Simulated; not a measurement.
**W$_{15}$S$_{32}$ (charge −1): geometry relaxation (part 4 of 4)**

Continued. System: W$_{15}$S$_{32}$ (defect cell, 47 atoms in the cell, total charge −1). Method: DFT PBE+D3(BJ), scalar-relativistic, plane waves, PAW, spin-polarised; cutoff 420 eV, 2×2×2 k-mesh, Gaussian smearing of 0.01 eV, collinear spins. The structure derives from a Materials Project entry. It belongs to a series of runs on one base structure; here: W vacancy (site c), charge -1, atoms relaxed at the host's cell.

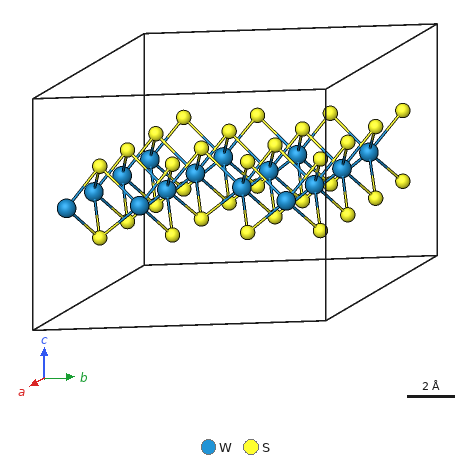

*The geometry at step 2 of the log (ball-and-stick view of the cell of the calculation, with the vacuum cut short, seen slightly off an axis).*

### File populations.tsv
```
# site	symbol	l	j	q_up	q_dn
# orbitals = lowdin
# n_electrons = 403.000000
# spilling = 0.009099
0	W	0_5S	-	0.988481	0.988477
0	W	0_6S	-	0.306976	0.302973
0	W	1_5P	-	2.997570	2.997409
0	W	2_5D	-	2.494047	2.386982
1	W	0_5S	-	0.988481	0.988477
1	W	0_6S	-	0.306976	0.302973
1	W	1_5P	-	2.997570	2.997409
1	W	2_5D	-	2.494047	2.386982
2	W	0_5S	-	0.988410	0.988372
2	W	0_6S	-	0.304204	0.300207
2	W	1_5P	-	2.997965	2.997943
2	W	2_5D	-	2.490972	2.489539
3	W	0_5S	-	0.988709	0.988702
3	W	0_6S	-	0.303143	0.302339
3	W	1_5P	-	2.998040	2.998040
3	W	2_5D	-	2.483887	2.481333
4	W	0_5S	-	0.988410	0.988372
4	W	0_6S	-	0.304204	0.300207
4	W	1_5P	-	2.997965	2.997943
4	W	2_5D	-	2.490972	2.489539
5	W	0_5S	-	0.988481	0.988477
5	W	0_6S	-	0.306976	0.302973
5	W	1_5P	-	2.997570	2.997409
5	W	2_5D	-	2.494047	2.386982
6	W	0_5S	-	0.988709	0.988702
6	W	0_6S	-	0.303143	0.302339
6	W	1_5P	-	2.998040	2.998040
6	W	2_5D	-	2.483887	2.481333
7	W	0_5S	-	0.988709	0.988702
7	W	0_6S	-	0.303143	0.302339
7	W	1_5P	-	2.998040	2.998040
7	W	2_5D	-	2.483887	2.481333
8	W	0_5S	-	0.988481	0.988477
8	W	0_6S	-	0.306976	0.302973
8	W	1_5P	-	2.997570	2.997409
8	W	2_5D	-	2.494047	2.386982
9	W	0_5S	-	0.988481	0.988477
9	W	0_6S	-	0.306976	0.302973
9	W	1_5P	-	2.997570	2.997409
9	W	2_5D	-	2.494047	2.386982
10	W	0_5S	-	0.988410	0.988372
10	W	0_6S	-	0.304204	0.300207
10	W	1_5P	-	2.997965	2.997943
10	W	2_5D	-	2.490972	2.489539
11	W	0_5S	-	0.988481	0.988477
11	W	0_6S	-	0.306976	0.302973
11	W	1_5P	-	2.997570	2.997409
11	W	2_5D	-	2.494047	2.386982
12	W	0_5S	-	0.988281	0.988272
12	W	0_6S	-	0.300854	0.300350
12	W	1_5P	-	2.998075	2.998031
12	W	2_5D	-	2.487941	2.478590
13	W	0_5S	-	0.988281	0.988272
13	W	0_6S	-	0.300854	0.300350
13	W	1_5P	-	2.998075	2.998031
13	W	2_5D	-	2.487941	2.478590
14	W	0_5S	-	0.988281	0.988272
14	W	0_6S	-	0.300854	0.300350
14	W	1_5P	-	2.998075	2.998031
14	W	2_5D	-	2.487941	2.478590
15	S	0_3S	-	0.911678	0.911159
15	S	1_3P	-	2.213728	2.185378
16	S	0_3S	-	0.891032	0.891018
16	S	1_3P	-	2.169521	2.167071
17	S	0_3S	-	0.890872	0.890826
17	S	1_3P	-	2.178531	2.174002
18	S	0_3S	-	0.891032	0.891018
18	S	1_3P	-	2.169521	2.167071
19	S	0_3S	-	0.890344	0.890343
19	S	1_3P	-	2.179249	2.177230
20	S	0_3S	-	0.890344	0.890343
20	S	1_3P	-	2.179249	2.177230
21	S	0_3S	-	0.911678	0.911159
21	S	1_3P	-	2.213728	2.185378
22	S	0_3S	-	0.890872	0.890826
22	S	1_3P	-	2.178531	2.174002
23	S	0_3S	-	0.890344	0.890343
23	S	1_3P	-	2.179249	2.177230
24	S	0_3S	-	0.890872	0.890826
24	S	1_3P	-	2.178531	2.174002
25	S	0_3S	-	0.911678	0.911159
25	S	1_3P	-	2.213728	2.185378
26	S	0_3S	-	0.891032	0.891018
26	S	1_3P	-	2.169521	2.167071
27	S	0_3S	-	0.891032	0.891018
27	S	1_3P	-	2.169521	2.167071
28	S	0_3S	-	0.891032	0.891018
28	S	1_3P	-	2.169521	2.167071
29	S	0_3S	-	0.889865	0.889873
29	S	1_3P	-	2.172726	2.170146
30	S	0_3S	-	0.891032	0.891018
30	S	1_3P	-	2.169521	2.167071
31	S	0_3S	-	0.911678	0.911159
31	S	1_3P	-	2.213728	2.185378
32	S	0_3S	-	0.891032	0.891018
32	S	1_3P	-	2.169521	2.167071
33	S	0_3S	-	0.890872	0.890826
33	S	1_3P	-	2.178531	2.174002
34	S	0_3S	-	0.891032	0.891018
34	S	1_3P	-	2.169521	2.167071
35	S	0_3S	-	0.890344	0.890343
35	S	1_3P	-	2.179249	2.177230
36	S	0_3S	-	0.890344	0.890343
36	S	1_3P	-	2.179249	2.177230
37	S	0_3S	-	0.911678	0.911159
37	S	1_3P	-	2.213728	2.185378
38	S	0_3S	-	0.890872	0.890826
38	S	1_3P	-	2.178531	2.174002
39	S	0_3S	-	0.890344	0.890343
39	S	1_3P	-	2.179249	2.177230
40	S	0_3S	-	0.890872	0.890826
40	S	1_3P	-	2.178531	2.174002
41	S	0_3S	-	0.911678	0.911159
41	S	1_3P	-	2.213728	2.185378
42	S	0_3S	-	0.891032	0.891018
42	S	1_3P	-	2.169521	2.167071
43	S	0_3S	-	0.891032	0.891018
43	S	1_3P	-	2.169521	2.167071
44	S	0_3S	-	0.891032	0.891018
44	S	1_3P	-	2.169521	2.167071
45	S	0_3S	-	0.889865	0.889873
45	S	1_3P	-	2.172726	2.170146
46	S	0_3S	-	0.891032	0.891018
46	S	1_3P	-	2.169521	2.167071
```

### Trajectory as extended XYZ (Å, eV, eV/Å), 3 frames, from step=1 to step=3
```
47
Lattice="12.6389 0.0000 0.0000 -6.3194 -10.9456 0.0000 0.0000 0.0000 -16.9395" Properties=species:S:1:pos:R:3:forces:R:3 step=1 energy=-184684.53302
W    -1.5897   -6.4299    0.0000    0.0045  -0.0275   0.0000
W     9.4352   -3.6346    0.0000   -0.0216   0.0176   0.0000
W     1.5799   -6.3804    0.0000    0.0000  -0.0545   0.0000
W    -0.0096   -3.6541    0.0000    0.0428   0.0247   0.0000
W    11.0629   -0.9144    0.0000   -0.0472   0.0273   0.0000
W     4.7495   -6.4299    0.0000   -0.0045  -0.0275   0.0000
W     3.1694   -3.6541    0.0000   -0.0428   0.0247   0.0000
W     1.5799   -0.9010    0.0000    0.0000  -0.0494   0.0000
W     6.2854   -9.0902    0.0000   -0.0261   0.0099   0.0000
W     6.3634   -3.6346    0.0000    0.0216   0.0176   0.0000
W     4.7357   -0.9144    0.0000    0.0472   0.0273   0.0000
W    -3.1257   -9.0902    0.0000    0.0261   0.0099   0.0000
W     7.8993   -0.8993    0.0000    0.0000   0.0626   0.0000
W     0.0112   -9.1278    0.0000    0.0542  -0.0313   0.0000
W     3.1486   -9.1278    0.0000   -0.0542  -0.0313   0.0000
S    -3.1255   -7.3168   -1.5722    0.0301  -0.0174   0.0985
S     0.0166   -7.3046   -1.5747   -0.0049   0.0080   0.0207
S    -1.6089   -4.5774   -1.5601   -0.0044  -0.0026   0.0215
S     3.1431   -7.3046   -1.5747    0.0049   0.0080   0.0207
S     1.5799   -4.5583   -1.5769    0.0000   0.0096   0.0173
S     0.0021   -1.8254   -1.5769    0.0083  -0.0048   0.0173
S     6.2852   -7.3168   -1.5722   -0.0301  -0.0174   0.0985
S     4.7686   -4.5774   -1.5601    0.0044  -0.0026   0.0215
S     3.1577   -1.8254   -1.5769   -0.0083  -0.0048   0.0173
S    -4.7396   -9.9999   -1.5601    0.0000   0.0051   0.0215
S     7.8993   -4.5212   -1.5722    0.0000   0.0347   0.0985
S     6.3177   -1.8061   -1.5747   -0.0045  -0.0082   0.0207
S    -1.5650  -10.0440   -1.5747   -0.0093   0.0002   0.0207
S     9.4809   -1.8061   -1.5747    0.0045  -0.0082   0.0207
S     1.5799  -10.0334   -1.5848    0.0000   0.0000  -0.0024
S     4.7248  -10.0440   -1.5747    0.0093   0.0002   0.0207
S    -3.1255   -7.3168  -15.3672    0.0301  -0.0174  -0.0985
S     0.0166   -7.3046  -15.3647   -0.0049   0.0080  -0.0207
S    -1.6089   -4.5774  -15.3794   -0.0044  -0.0026  -0.0215
S     3.1431   -7.3046  -15.3647    0.0049   0.0080  -0.0207
S     1.5799   -4.5583  -15.3626    0.0000   0.0096  -0.0173
S     0.0021   -1.8254  -15.3626    0.0083  -0.0048  -0.0173
S     6.2852   -7.3168  -15.3672   -0.0301  -0.0174  -0.0985
S     4.7686   -4.5774  -15.3794    0.0044  -0.0026  -0.0215
S     3.1577   -1.8254  -15.3626   -0.0083  -0.0048  -0.0173
S    -4.7396   -9.9999  -15.3794    0.0000   0.0051  -0.0215
S     7.8993   -4.5212  -15.3672    0.0000   0.0347  -0.0985
S     6.3177   -1.8061  -15.3647   -0.0045  -0.0082  -0.0207
S    -1.5650  -10.0440  -15.3647   -0.0093   0.0002  -0.0207
S     9.4809   -1.8061  -15.3647    0.0045  -0.0082  -0.0207
S     1.5799  -10.0334  -15.3546    0.0000   0.0000   0.0024
S     4.7248  -10.0440  -15.3647    0.0093   0.0002  -0.0207
47
Lattice="12.6389 0.0000 0.0000 -6.3194 -10.9456 0.0000 0.0000 0.0000 -16.9395" Properties=species:S:1:pos:R:3:forces:R:3 step=2 energy=-184684.52923 accepted=F
W    -1.5772   -6.4300    0.0000   -0.0611  -0.0547   0.0000
W     9.4415   -3.6236    0.0000   -0.0779  -0.0256   0.0000
W     1.5799   -6.3866    0.0000    0.0000   0.0285   0.0000
W    -0.0034   -3.6505    0.0000   -0.0652  -0.0377   0.0000
W    11.0576   -0.9113    0.0000    0.0247  -0.0143   0.0000
W     4.7369   -6.4300    0.0000    0.0611  -0.0547   0.0000
W     3.1631   -3.6505    0.0000    0.0652  -0.0377   0.0000
W     1.5799   -0.9083    0.0000    0.0000   0.0753   0.0000
W     6.2790   -9.1011    0.0000   -0.0168   0.0803   0.0000
W     6.3571   -3.6236    0.0000    0.0779  -0.0256   0.0000
W     4.7410   -0.9113    0.0000   -0.0247  -0.0143   0.0000
W    -3.1193   -9.1011    0.0000    0.0168   0.0803   0.0000
W     7.8993   -0.8882    0.0000    0.0000  -0.0745   0.0000
W     0.0207   -9.1333    0.0000   -0.0645   0.0372   0.0000
W     3.1390   -9.1333    0.0000    0.0645   0.0372   0.0000
S    -3.1181   -7.3211   -1.5571   -0.0117   0.0068  -0.0777
S     0.0212   -7.3106   -1.5758   -0.0130   0.0266   0.0036
S    -1.6044   -4.5748   -1.5560   -0.0072  -0.0042  -0.0345
S     3.1385   -7.3106   -1.5758    0.0130   0.0266   0.0036
S     1.5799   -4.5618   -1.5759    0.0000   0.0217  -0.0178
S    -0.0010   -1.8237   -1.5759    0.0188  -0.0108  -0.0178
S     6.2778   -7.3211   -1.5571    0.0117   0.0068  -0.0777
S     4.7641   -4.5748   -1.5560    0.0072  -0.0042  -0.0345
S     3.1607   -1.8237   -1.5759   -0.0188  -0.0108  -0.0178
S    -4.7396  -10.0051   -1.5560    0.0000   0.0083  -0.0345
S     7.8993   -4.5126   -1.5571    0.0000  -0.0135  -0.0777
S     6.3206   -1.7991   -1.5758   -0.0165  -0.0246   0.0036
S    -1.5575  -10.0450   -1.5758   -0.0295  -0.0020   0.0036
S     9.4780   -1.7991   -1.5758    0.0165  -0.0246   0.0036
S     1.5799  -10.0334   -1.5948    0.0000   0.0000   0.0398
S     4.7172  -10.0450   -1.5758    0.0295  -0.0020   0.0036
S    -3.1181   -7.3211  -15.3824   -0.0117   0.0068   0.0777
S     0.0212   -7.3106  -15.3637   -0.0130   0.0266  -0.0036
S    -1.6044   -4.5748  -15.3835   -0.0072  -0.0042   0.0345
S     3.1385   -7.3106  -15.3637    0.0130   0.0266  -0.0036
S     1.5799   -4.5618  -15.3636    0.0000   0.0217   0.0178
S    -0.0010   -1.8237  -15.3636    0.0188  -0.0108   0.0178
S     6.2778   -7.3211  -15.3824    0.0117   0.0068   0.0777
S     4.7641   -4.5748  -15.3835    0.0072  -0.0042   0.0345
S     3.1607   -1.8237  -15.3636   -0.0188  -0.0108   0.0178
S    -4.7396  -10.0051  -15.3835    0.0000   0.0083   0.0345
S     7.8993   -4.5126  -15.3824    0.0000  -0.0135   0.0777
S     6.3206   -1.7991  -15.3637   -0.0165  -0.0246  -0.0036
S    -1.5575  -10.0450  -15.3637   -0.0295  -0.0020  -0.0036
S     9.4780   -1.7991  -15.3637    0.0165  -0.0246  -0.0036
S     1.5799  -10.0334  -15.3446    0.0000   0.0000  -0.0398
S     4.7172  -10.0450  -15.3637    0.0295  -0.0020  -0.0036
47
Lattice="12.6389 0.0000 0.0000 -6.3194 -10.9456 0.0000 0.0000 0.0000 -16.9395" Properties=species:S:1:pos:R:3:forces:R:3 step=3 energy=-184684.53645
W    -1.5857   -6.4308    0.0000   -0.0050  -0.0093   0.0000
W     9.4365   -3.6307    0.0000   -0.0105   0.0004   0.0000
W     1.5799   -6.3828    0.0000    0.0000  -0.0064   0.0000
W    -0.0076   -3.6529    0.0000    0.0007   0.0004   0.0000
W    11.0609   -0.9132    0.0000   -0.0055   0.0032   0.0000
W     4.7455   -6.4308    0.0000    0.0050  -0.0093   0.0000
W     3.1673   -3.6529    0.0000   -0.0007   0.0004   0.0000
W     1.5799   -0.9033    0.0000    0.0000  -0.0008   0.0000
W     6.2827   -9.0933    0.0000   -0.0056   0.0089   0.0000
W     6.3621   -3.6307    0.0000    0.0105   0.0004   0.0000
W     4.7377   -0.9132    0.0000    0.0055   0.0032   0.0000
W    -3.1230   -9.0933    0.0000    0.0056   0.0089   0.0000
W     7.8993   -0.8952    0.0000    0.0000   0.0070   0.0000
W     0.0146   -9.1298    0.0000    0.0061  -0.0035   0.0000
W     3.1451   -9.1298    0.0000   -0.0061  -0.0035   0.0000
S    -3.1227   -7.3184   -1.5652    0.0037  -0.0021   0.0031
S     0.0176   -7.3061   -1.5744    0.0011   0.0044   0.0015
S    -1.6082   -4.5770   -1.5582    0.0003   0.0002  -0.0030
S     3.1421   -7.3061   -1.5744   -0.0011   0.0044   0.0015
S     1.5799   -4.5589   -1.5762    0.0000   0.0047   0.0008
S     0.0015   -1.8252   -1.5762    0.0041  -0.0024   0.0008
S     6.2825   -7.3184   -1.5652   -0.0037  -0.0021   0.0031
S     4.7679   -4.5770   -1.5582   -0.0003   0.0002  -0.0030
S     3.1582   -1.8252   -1.5762   -0.0041  -0.0024   0.0008
S    -4.7396  -10.0007   -1.5582    0.0000  -0.0003  -0.0030
S     7.8993   -4.5180   -1.5652    0.0000   0.0043   0.0031
S     6.3185   -1.8045   -1.5744   -0.0044  -0.0013   0.0015
S    -1.5632  -10.0442   -1.5744   -0.0033  -0.0031   0.0015
S     9.4801   -1.8045   -1.5744    0.0044  -0.0013   0.0015
S     1.5799  -10.0334   -1.5880    0.0000   0.0000   0.0038
S     4.7229  -10.0442   -1.5744    0.0033  -0.0031   0.0015
S    -3.1227   -7.3184  -15.3743    0.0037  -0.0021  -0.0031
S     0.0176   -7.3061  -15.3650    0.0011   0.0044  -0.0015
S    -1.6082   -4.5770  -15.3813    0.0003   0.0002   0.0030
S     3.1421   -7.3061  -15.3650   -0.0011   0.0044  -0.0015
S     1.5799   -4.5589  -15.3633    0.0000   0.0047  -0.0008
S     0.0015   -1.8252  -15.3633    0.0041  -0.0024  -0.0008
S     6.2825   -7.3184  -15.3743   -0.0037  -0.0021  -0.0031
S     4.7679   -4.5770  -15.3813   -0.0003   0.0002   0.0030
S     3.1582   -1.8252  -15.3633   -0.0041  -0.0024  -0.0008
S    -4.7396  -10.0007  -15.3813    0.0000  -0.0003   0.0030
S     7.8993   -4.5180  -15.3743    0.0000   0.0043  -0.0031
S     6.3185   -1.8045  -15.3650   -0.0044  -0.0013  -0.0015
S    -1.5632  -10.0442  -15.3650   -0.0033  -0.0031  -0.0015
S     9.4801   -1.8045  -15.3650    0.0044  -0.0013  -0.0015
S     1.5799  -10.0334  -15.3514    0.0000   0.0000  -0.0038
S     4.7229  -10.0442  -15.3650    0.0033  -0.0031  -0.0015
```

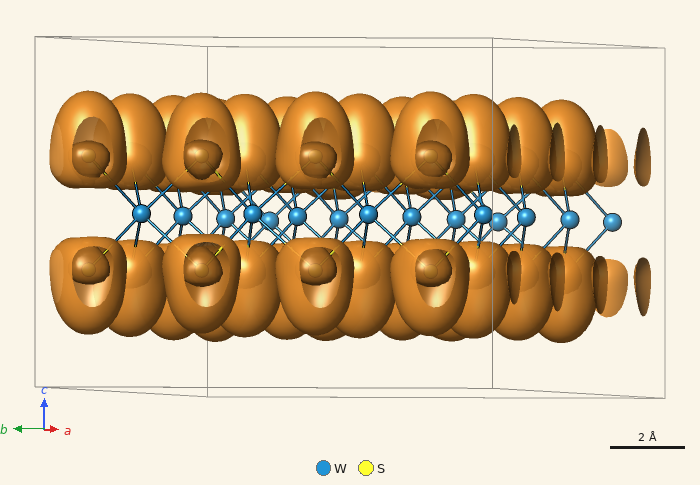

*Isosurface of the ELF at 0.7 (orange), seen at an oblique angle. Only the valence region is drawn (cores and ρ < 0.01 e/Å³ removed). Sticks mark near contacts.*

Profiles from the grid: W–S (2.37 Å): the ELF is about 0.50 at the midpoint. W–S (2.41 Å): the ELF is about 0.50 at the midpoint. The plotted fields are those of the smooth pseudo-waves, so they aren't physical inside the PAW spheres.

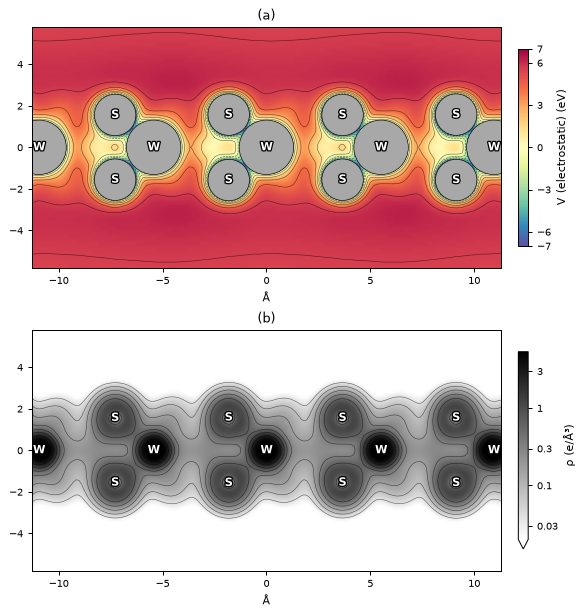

*(a) electrostatic potential energy of an electron; (b) valence pseudo-density on the (110) plane of the calculation cell, a cut from vacuum to vacuum. Grey discs, where drawn, cover atomic cores.*

Atoms in the plane: W and S. W–S (2.40 Å): ρ at the midpoint is about 0.64 e/Å³. The density dies away to nearly zero in the vacuum.

### Key numbers

| quantity | value |
| --- | --- |
| outcome | converged |
| electrons treated | 403 |
| free energy | −184684.5364 eV |
| Fermi energy | 1.352 eV |
| gap on the k-point mesh | none (metallic) |
| net moment of the cell | 1.00 μB |
| integrated absolute moment | 1.08 μB |
| final volume | 2343.40 Å³ |
| largest force (length of the vector) at the end | 0.011 eV/Å |
| hardware | 4 threads of Arm Neoverse V2, 24 GiB of memory available, shared host |
| wall time | 9.4 min (CPU time 37 min) |
| peak memory | 7.9 GiB |

Notes on the run: the exchange-correlation potential is rough where the density is thin. The cell is charged and computed with a neutralising background, so its energy and pressure depend on the cell and aren't those of a real crystal. Spin–orbit coupling is left out, which matters for W.
